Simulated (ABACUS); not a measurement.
## Electronic-structure run of BN (part 1 of 2)

BN (2 atoms in the cell), computed with Kohn-Sham DFT of a periodic cell, HCTH407, SSSP 1.3 efficiency PBE, no spin polarisation (ABACUS 3.10.1).

The structure derives from a Materials Project entry.

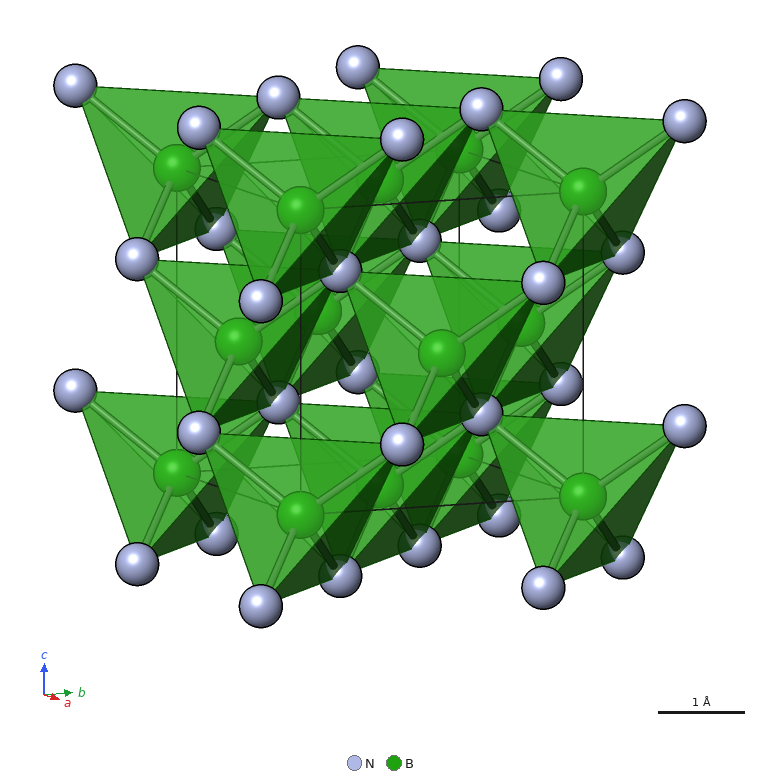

The structure as given in the input (polyhedral view of the cell 4 times as large as that of the calculation, set on its symmetry axes, seen slightly off an axis; polyhedra are completed across the faces of the cell).

Key numbers

```tsv
quantity	value
outcome	converged
space group (tolerance 0.01 Å)	F-43m (216)
electrons treated	8
free energy	−366.7229 eV
Fermi energy of the self-consistent step	14.562 eV
gap on the k-point mesh	4.88 eV
pressure	−11.17 GPa
largest force (length of the vector)	under 0.001 eV/Å
hardware	4 threads of Intel Xeon (Sapphire Rapids), 16 GiB of memory available, shared host
```

The cell is under a tension of 11.2 GPa at this level, so it is not at its volume of zero pressure.

The input
```python
"""ABACUS run from a structure file: ASE reads it, the script writes STRU, KPT and INPUT."""
import re
import subprocess
import spglib
from ase import Atoms
from ase.io import read
from ase.units import Bohr

atoms = read("BN.cif")
cell, frac, numbers = spglib.standardize_cell((atoms.cell[:], atoms.get_scaled_positions(), atoms.numbers), to_primitive=True, symprec=1e-4)
atoms = Atoms(numbers=numbers, cell=cell, scaled_positions=frac, pbc=True)  # the primitive cell
atoms = atoms[(-atoms.numbers).argsort(kind="stable")]  # ABACUS lists atoms element by element
pseudo = {'N': 'N.pbe-n-radius_5.UPF', 'B': 'b_pbe_v1.4.uspp.F.UPF'}
orbital = {}
magmoms = None
kmesh = [10, 10, 10]
params = {
    'suffix': 'BN',
    'calculation': 'scf',
    'basis_type': 'pw',
    'pseudo_dir': './',
    'symmetry': 1,
    'dft_functional': 'GGA_XC_HCTH_407',
    'ecutwfc': 55,
    'pseudo_rcut': 10,
    'nspin': 1,
    'nbands': 14,
    'ks_solver': 'dav',
    'smearing_method': 'fd',
    'smearing_sigma': 0.00367493,
    'scf_thr': 1e-08,
    'scf_nmax': 100,
    'mixing_type': 'broyden',
    'mixing_beta': 0.7,
    'cal_force': 1,
    'cal_stress': 1,
    'ecutrho': 440,
    'out_chg': 1,
    'out_pot': 2,
    'out_elf': 0,
    'kpar': 4,
}

symbols = atoms.get_chemical_symbols()
elements = list(dict.fromkeys(symbols))
lines = ["ATOMIC_SPECIES"] + [f"{e} {atoms.get_masses()[symbols.index(e)]:.4f} {pseudo[e]}" for e in elements]
if orbital:
    lines += ["", "NUMERICAL_ORBITAL"] + [orbital[e] for e in elements]
lines += ["", "LATTICE_CONSTANT", f"{1 / Bohr:.10f}", "", "LATTICE_VECTORS"]
lines += [" ".join(f"{x:.10f}" for x in v) for v in atoms.cell]
lines += ["", "ATOMIC_POSITIONS", "Direct"]
for e in elements:
    lines += ["", e, "0.0", str(symbols.count(e))]
    for i, p in enumerate(atoms.get_scaled_positions(wrap=False)):
        if symbols[i] == e:
            mag = "" if magmoms is None else " mag " + " ".join(str(x) for x in (magmoms[i] if isinstance(magmoms[i], list) else [magmoms[i]]))
            lines.append(" ".join(f"{x:.10f}" for x in p) + " 1 1 1" + mag)
open("STRU", "w").write("\n".join(lines) + "\n")
open("KPT", "w").write("K_POINTS\n0\nGamma\n%d %d %d 0 0 0\n" % tuple(kmesh))
open("INPUT", "w").write("INPUT_PARAMETERS\n" + "".join(f"{k:<20s}{v}\n" for k, v in params.items()))

done = subprocess.run(['mpirun', '-np', '4', 'abacus'])
if done.returncode:
    raise SystemExit(done.returncode)
log = open("OUT.BN/running_scf.log").read()
print("final energy (eV):", re.findall(r"FINAL_ETOT_IS (\S+)", log))
```

File BN.cif
```
data_BN
_cell_length_a 3.62600200
_cell_length_b 3.62600200
_cell_length_c 3.62600200
_cell_angle_alpha 90.00000000
_cell_angle_beta 90.00000000
_cell_angle_gamma 90.00000000
_space_group_name_H-M_alt 'F-43m'
_space_group_name_Hall 'F -4 2 3'
_space_group_IT_number 216
loop_
_space_group_symop_operation_xyz
'x,y,z'
'y,-x,-z'
'-x,-y,z'
'-y,x,-z'
'x,-y,-z'
'y,x,z'
'-x,y,-z'
'-y,-x,z'
'z,x,y'
'-z,y,-x'
'z,-x,-y'
'-z,-y,x'
'-z,x,-y'
'z,y,x'
'-z,-x,y'
'z,-y,-x'
'y,z,x'
'-x,-z,y'
'-y,z,-x'
'x,-z,-y'
'-y,-z,x'
'x,z,y'
'y,-z,-x'
'-x,z,-y'
'x,y+1/2,z+1/2'
'y,-x+1/2,-z+1/2'
'-x,-y+1/2,z+1/2'
'-y,x+1/2,-z+1/2'
'x,-y+1/2,-z+1/2'
'y,x+1/2,z+1/2'
'-x,y+1/2,-z+1/2'
'-y,-x+1/2,z+1/2'
'z,x+1/2,y+1/2'
'-z,y+1/2,-x+1/2'
'z,-x+1/2,-y+1/2'
'-z,-y+1/2,x+1/2'
'-z,x+1/2,-y+1/2'
'z,y+1/2,x+1/2'
'-z,-x+1/2,y+1/2'
'z,-y+1/2,-x+1/2'
'y,z+1/2,x+1/2'
'-x,-z+1/2,y+1/2'
'-y,z+1/2,-x+1/2'
'x,-z+1/2,-y+1/2'
'-y,-z+1/2,x+1/2'
'x,z+1/2,y+1/2'
'y,-z+1/2,-x+1/2'
'-x,z+1/2,-y+1/2'
'x+1/2,y,z+1/2'
'y+1/2,-x,-z+1/2'
'-x+1/2,-y,z+1/2'
'-y+1/2,x,-z+1/2'
'x+1/2,-y,-z+1/2'
'y+1/2,x,z+1/2'
'-x+1/2,y,-z+1/2'
'-y+1/2,-x,z+1/2'
'z+1/2,x,y+1/2'
'-z+1/2,y,-x+1/2'
'z+1/2,-x,-y+1/2'
'-z+1/2,-y,x+1/2'
'-z+1/2,x,-y+1/2'
'z+1/2,y,x+1/2'
'-z+1/2,-x,y+1/2'
'z+1/2,-y,-x+1/2'
'y+1/2,z,x+1/2'
'-x+1/2,-z,y+1/2'
'-y+1/2,z,-x+1/2'
'x+1/2,-z,-y+1/2'
'-y+1/2,-z,x+1/2'
'x+1/2,z,y+1/2'
'y+1/2,-z,-x+1/2'
'-x+1/2,z,-y+1/2'
'x+1/2,y+1/2,z'
'y+1/2,-x+1/2,-z'
'-x+1/2,-y+1/2,z'
'-y+1/2,x+1/2,-z'
'x+1/2,-y+1/2,-z'
'y+1/2,x+1/2,z'
'-x+1/2,y+1/2,-z'
'-y+1/2,-x+1/2,z'
'z+1/2,x+1/2,y'
'-z+1/2,y+1/2,-x'
'z+1/2,-x+1/2,-y'
'-z+1/2,-y+1/2,x'
'-z+1/2,x+1/2,-y'
'z+1/2,y+1/2,x'
'-z+1/2,-x+1/2,y'
'z+1/2,-y+1/2,-x'
'y+1/2,z+1/2,x'
'-x+1/2,-z+1/2,y'
'-y+1/2,z+1/2,-x'
'x+1/2,-z+1/2,-y'
'-y+1/2,-z+1/2,x'
'x+1/2,z+1/2,y'
'y+1/2,-z+1/2,-x'
'-x+1/2,z+1/2,-y'
loop_
_atom_site_label
_atom_site_type_symbol
_atom_site_symmetry_multiplicity
_atom_site_Wyckoff_symbol
_atom_site_fract_x
_atom_site_fract_y
_atom_site_fract_z
_atom_site_occupancy
N1 N 4 d 0.2500000000 0.2500000000 0.7500000000 1
B1 B 4 a 0.0000000000 0.0000000000 0.0000000000 1
```

File INPUT
```
INPUT_PARAMETERS
suffix              BN
calculation         scf
basis_type          pw
pseudo_dir          ./
symmetry            1
dft_functional      GGA_XC_HCTH_407
ecutwfc             55
pseudo_rcut         10
nspin               1
nbands              14
ks_solver           dav
smearing_method     fd
smearing_sigma      0.00367493
scf_thr             1e-08
scf_nmax            100
mixing_type         broyden
mixing_beta         0.7
cal_force           1
cal_stress          1
ecutrho             440
out_chg             1
out_pot             2
out_elf             0
kpar                4
```

File STRU
```
ATOMIC_SPECIES
N 14.0070 N.pbe-n-radius_5.UPF
B 10.8100 b_pbe_v1.4.uspp.F.UPF

LATTICE_CONSTANT
1.8897261258

LATTICE_VECTORS
0.0000000000 1.8130010000 1.8130010000
1.8130010000 0.0000000000 1.8130010000
1.8130010000 1.8130010000 0.0000000000

ATOMIC_POSITIONS
Direct

N
0.0
1
0.7500000000 0.7500000000 0.7500000000 1 1 1

B
0.0
1
0.0000000000 0.0000000000 -0.0000000000 1 1 1
```

File KPT
```
K_POINTS
0
Gamma
10 10 10 0 0 0
```

Launch command:
```bash
OMP_NUM_THREADS=1 python run_abacus.py > log
```

Log
```
ABACUS v3.10.1

               Atomic-orbital Based Ab-initio Computation at UStc

 ------------------------------------------------------------------------------------

 READING GENERAL INFORMATION
                           global_out_dir = OUT.BN/
                           global_in_card = INPUT
                               pseudo_dir = ./
                              orbital_dir =
                                    DSIZE = 4
                                    GSIZE = 1

 READING UNITCELL INFORMATION
                                    ntype = 2
                  lattice constant (Bohr) = 1.88973
              lattice constant (Angstrom) = 1

 READING ATOM TYPE 1
                               atom label = N
                      L=0, number of zeta = 1
                      L=1, number of zeta = 1
                      L=2, number of zeta = 1
             number of atom for this type = 1

 READING ATOM TYPE 2
                               atom label = B
                      L=0, number of zeta = 1
                      L=1, number of zeta = 1
                      L=2, number of zeta = 1
             number of atom for this type = 1

                        TOTAL ATOM NUMBER = 2
DIRECT COORDINATES
    atom                   x                   y                   z     mag                  vx                  vy                  vz
taud_N1            0.7500000000        0.7500000000        0.7500000000  0.0000        0.0000000000        0.0000000000        0.0000000000
taud_B1            0.0000000000        0.0000000000        0.0000000000  0.0000        0.0000000000        0.0000000000        0.0000000000

                          Volume (Bohr^3) = 80.4305
                             Volume (A^3) = 11.9186

 Lattice vectors: (Cartesian coordinate: in unit of a_0)
                   +0              +1.813              +1.813
               +1.813                  +0              +1.813
               +1.813              +1.813                  +0
 Reciprocal vectors: (Cartesian coordinate: in unit of 2 pi/a_0)
            -0.275786           +0.275786           +0.275786
            +0.275786           -0.275786           +0.275786
            +0.275786           +0.275786           -0.275786
 The esolver type has been set to : ksdft_pw

                PAO radial cut off (Bohr) = 10

 Read in pseudopotential file is N.pbe-n-radius_5.UPF
                     pseudopotential type = USPP
          exchange-correlation functional = PBE
                 nonlocal core correction = 1
                        valence electrons = 5
                                     lmax = 2
                           number of zeta = 2
                     number of projectors = 4
                           L of projector = 0
                           L of projector = 0
                           L of projector = 1
                           L of projector = 1
 XC functional updated to : GGA_XC_HCTH_407
          exchange-correlation functional = GGA_XC_HCTH_407
                PAO radial cut off (Bohr) = 10

 Read in pseudopotential file is b_pbe_v1.4.uspp.F.UPF
                     pseudopotential type = US
          exchange-correlation functional = PBE
                 nonlocal core correction = 1
                        valence electrons = 3
                                     lmax = 1
                           number of zeta = 2
                     number of projectors = 4
                           L of projector = 0
                           L of projector = 0
                           L of projector = 1
                           L of projector = 1
 XC functional updated to : GGA_XC_HCTH_407
          exchange-correlation functional = GGA_XC_HCTH_407
     initial pseudo atomic orbital number = 8

 SETUP THE ELECTRONS NUMBER
             electron number of element N = 5
       total electron number of element N = 5
             electron number of element B = 3
       total electron number of element B = 3
            AUTOSET number of electrons:  = 8
                           occupied bands = 4
                                   NBANDS = 14
                                   NLOCAL = 18

 SETUP THE PLANE WAVE BASIS
 energy cutoff for charge/potential (unit:Ry) = 220
            fft grid for charge/potential = [ 24, 24, 24 ]
                        fft grid division = [ 1, 1, 1 ]
        big fft grid for charge/potential = [ 36, 36, 36 ]
                                     nbxx = 46656
                                     nrxx = 13824

 SETUP PLANE WAVES FOR CHARGE/POTENTIAL
                    number of plane waves = 4477
                         number of sticks = 361

 PARALLEL PW FOR CHARGE/POTENTIAL
     PROC   COLUMNS(POT)             PW
        1            361           4477
 --------------- sum -------------------
        1            361           4477
                            number of |g| = 89
                                  max |g| = 19.775
                                  min |g| = 0

 energy cutoff for dense charge/potential (unit:Ry) = 440
      fft grid for dense charge/potential = [ 36, 36, 36 ]
                                     nrxx = 46656

 SETUP PLANE WAVES FOR dense CHARGE/POTENTIAL
                    number of plane waves = 12507
                         number of sticks = 721

 PARALLEL PW FOR dense CHARGE/POTENTIAL
     PROC   COLUMNS(POT)             PW
        1            721          12507
 --------------- sum -------------------
        1            721          12507
                            number of |g| = 176
                                  max |g| = 39.7782
                                  min |g| = 0

----------- Double Check Mixing Parameters Begin ------------
mixing_type: broyden
mixing_beta: 0.7
mixing_gg0: 1
mixing_gg0_min: 0.1
mixing_ndim: 8
----------- Double Check Mixing Parameters End ------------

 LATTICE VECTORS: (CARTESIAN COORDINATE: IN UNIT OF A0)
                   +0              +1.813              +1.813
               +1.813                  +0              +1.813
               +1.813              +1.813                  +0
                       right hand lattice = 1
                                   NORM_A = 2.56397
                                   NORM_B = 2.56397
                                   NORM_C = 2.56397
                           ALPHA (DEGREE) = 60
                           BETA  (DEGREE) = 60
                           GAMMA (DEGREE) = 60

 The lattice vectors have been changed (STRU_SIMPLE.cif)

(for optimal symmetric configuration:)
                             BRAVAIS TYPE = 3
                     BRAVAIS LATTICE NAME = 03. Cubic F (face-centered)
                                    ibrav = 3
                                    IBRAV = 3
                                  BRAVAIS = FACE CENTERED CUBIC
                       LATTICE CONSTANT A = 3.626
Original cell was already a primitive cell.
                        ROTATION MATRICES = 48
              PURE POINT GROUP OPERATIONS = 24
                   SPACE GROUP OPERATIONS = 24
                                       C2 = 3
                                       C3 = 8
                                       C4 = 0
                                       C6 = 0
                                       S1 = 6
                                       S3 = 0
                                       S4 = 6
                                       S6 = 0
                              POINT GROUP = T_d
                                       C2 = 3
                                       C3 = 8
                                       C4 = 0
                                       C6 = 0
                                       S1 = 6
                                       S3 = 0
                                       S4 = 6
                                       S6 = 0
               POINT GROUP IN SPACE GROUP = T_d
```
